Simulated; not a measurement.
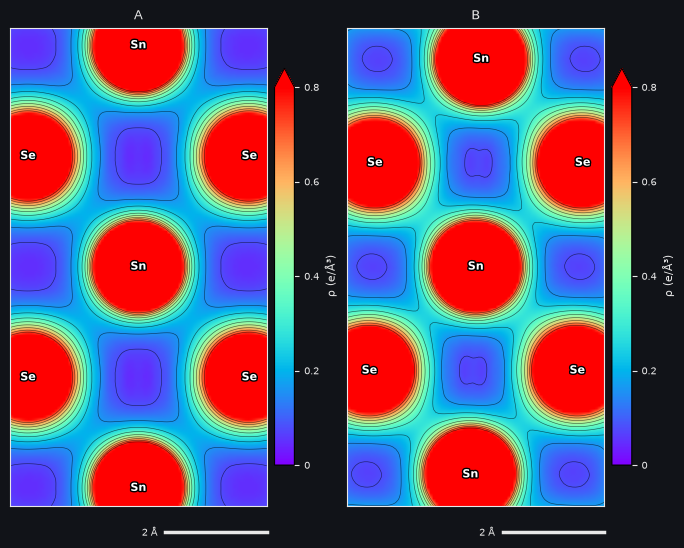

SnSe. The valence charge density (pseudo) of two cells that differ in size and shape, on the (011) plane of each (indices in the axes of the calculation cell), at one length scale and on one colour scale; one has 24.0 and the other 29.4 Å³ an atom.

All numbers below come from an electronic-structure code, DFT LDA, scalar-relativistic, plane waves, PAW.

In a PAW calculation such maps are meaningful between the atoms, not at the nuclei.

The larger cell:

```yaml
crystal:
  lattice:
    - [0.00000, 3.08525, 3.08525]
    - [3.08525, 0.00000, 3.08525]
    - [3.08525, 3.08525, 0.00000]
  atoms:
    - { symbol: Sn, position: [0.00000, 0.00000, 0.00000] }
    - { symbol: Se, position: [0.50000, 0.50000, 0.50000] }
```

The smaller cell: a = 4.097 Å, b = 4.097 Å, c = 4.044 Å, α = 60.43°, β = 60.43°, γ = 59.14°.

### Which is the denser cell? Describe the effect of the change.

Panel B is the smaller cell, by 18 % in volume. From the larger cell to the smaller, the shortest Sn–Se contact goes from 3.09 to 2.86 Å, and the density at its midpoint from 0.2 to 0.29 e/Å³; the pressure goes from −6 to 4.6 GPa; the Kohn–Sham gap goes from 0.32 eV to 0.62 eV.

Cost: of two timed runs behind this (LDA single point; inputs of 2 atoms), the shorter took 8.3 s of wall time and the longer 16 s, on one thread of Intel Xeon at 2.5 GHz (Skylake/Cascade Lake). The hosts were shared, so the times are rough. The program was a development build.
